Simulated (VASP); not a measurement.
Crystal: Ti₂O, an entry of the Crystallography Open Database, as set up for an electronic-structure calculation.

```cif
data_structure
_symmetry_space_group_name_H-M 'P-3m1'
_symmetry_Int_Tables_number 164
_cell_length_a 2.9194
_cell_length_b 2.9194
_cell_length_c 4.7130
_cell_angle_alpha 90.000
_cell_angle_beta 90.000
_cell_angle_gamma 120.000
_cell_volume 34.79
loop_
_atom_site_label
_atom_site_type_symbol
_atom_site_symmetry_multiplicity
_atom_site_Wyckoff_symbol
_atom_site_fract_x
_atom_site_fract_y
_atom_site_fract_z
_atom_site_occupancy
Ti1 Ti 2 d 0.33333 0.66667 0.72126 1
O1 O 1 a 0.00000 0.00000 0.00000 1
```

**What does its first Brillouin zone look like, and which path through it is standard?**

It has a primitive hexagonal lattice (hP; extended symbol hP2). The zone is a hexagonal prism in its combinatorial type: 8 faces (6 with 4 edges, 2 with 6 edges), 18 edges, 12 vertices. Path: Γ–M–K–Γ–A–L–H–A | L–M | H–K.

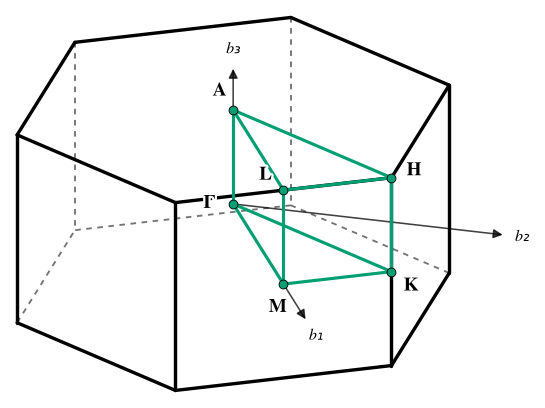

Labels and path follow the convention of Hinuma et al. (2017), as computed by seekpath; the arrows show the directions of the reciprocal primitive vectors b₁, b₂, b₃, in which coordinates are given; lengths include the factor 2π.

| point | k₁ | k₂ | k₃ | length of k (1/Å) |
| --- | --- | --- | --- | --- |
| Γ | 0 | 0 | 0 | 0.000 |
| A | 0 | 0 | 1/2 | 0.667 |
| K | 1/3 | 1/3 | 0 | 1.435 |
| H | 1/3 | 1/3 | 1/2 | 1.582 |
| M | 1/2 | 0 | 0 | 1.243 |
| L | 1/2 | 0 | 1/2 | 1.410 |

The PBE single point behind this (3 atoms in its input) took 31 s of wall time on one MPI rank of AMD EPYC 9R45 (Zen 5). Command: `mpirun -np 1 vasp_std > vasp.out`. The host was shared with other jobs, which can slow a run.
